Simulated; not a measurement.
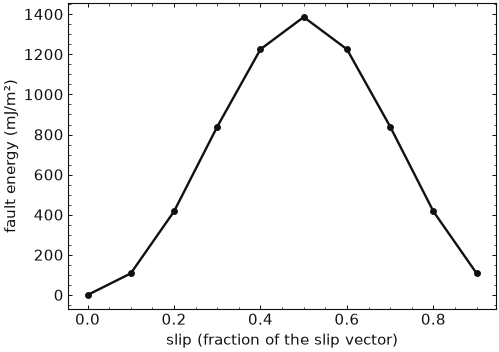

The picture above shows the fault energy against slip for Al, space group Im-3m (No. 229).

Structure:
```xyz
4
Lattice="-1.6064 1.6064 -1.6064 -1.6064 -1.6064 1.6064 0.0000 6.4258 6.4258" Properties=species:S:1:pos:R:3 pbc="T T T"
Al    0.0000    5.6225    5.6225
Al   -1.6064    0.8032    0.8032
Al    0.0000    2.4097    2.4097
Al   -1.6064    4.0161    4.0161
```

Computed with an electronic-structure code: rigid slide of a crystal across a plane by tilting cell vector c, one fault a cell, unrelaxed, by plane-wave density functional theory with PAW datasets, free energies less that of the undisturbed cell; scalar-relativistic. Level: PBEsol, no spin polarisation.

wave cutoff 420 eV; k mesh 22×22×7; occupations Gaussian; smearing width 0.15 eV; k shift (0, 0, 0) (mesh steps); start relaxed; height of the cut 0 (fraction of cell vector c); slip vector (1, 1) (multiples of cell vectors a and b).

The points at slip 0.6, 0.7, 0.8 and 0.9 follow from computed ones by symmetry.

From this curve and the settings, what does the calculation give for the shear traction at the same points?

The shear traction goes from 0.00 GPa at slip 0.0 to −6.78 GPa at 0.9, not monotonically, with a high of 13.60 GPa at 0.3 and a low of −13.60 GPa at 0.7.

```json
{"slip (fraction of the slip vector)": "0.0", "shear traction (GPa)": "0.00"}
{"slip (fraction of the slip vector)": "0.1", "shear traction (GPa)": "6.78"}
{"slip (fraction of the slip vector)": "0.2", "shear traction (GPa)": "11.94"}
{"slip (fraction of the slip vector)": "0.3", "shear traction (GPa)": "13.60"}
{"slip (fraction of the slip vector)": "0.4", "shear traction (GPa)": "9.36"}
{"slip (fraction of the slip vector)": "0.5", "shear traction (GPa)": "0.16"}
{"slip (fraction of the slip vector)": "0.6", "shear traction (GPa)": "-9.36"}
{"slip (fraction of the slip vector)": "0.7", "shear traction (GPa)": "-13.60"}
{"slip (fraction of the slip vector)": "0.8", "shear traction (GPa)": "-11.94"}
{"slip (fraction of the slip vector)": "0.9", "shear traction (GPa)": "-6.78"}
```

Cost: 6 of the runs behind this (PBEsol single point; inputs of 4 atoms) took 4.6 to 9.8 s of wall time each (median 7.8 s), on 2 threads of AMD EPYC 9R45 (Zen 5). Launch command: `dft run input.yaml --threads 2 --pin off --max-ram 5120MiB --backend cpu --events-out ev --progress --plain --runs-dir out`. The hosts were shared, so the times are rough. The program was a development build.
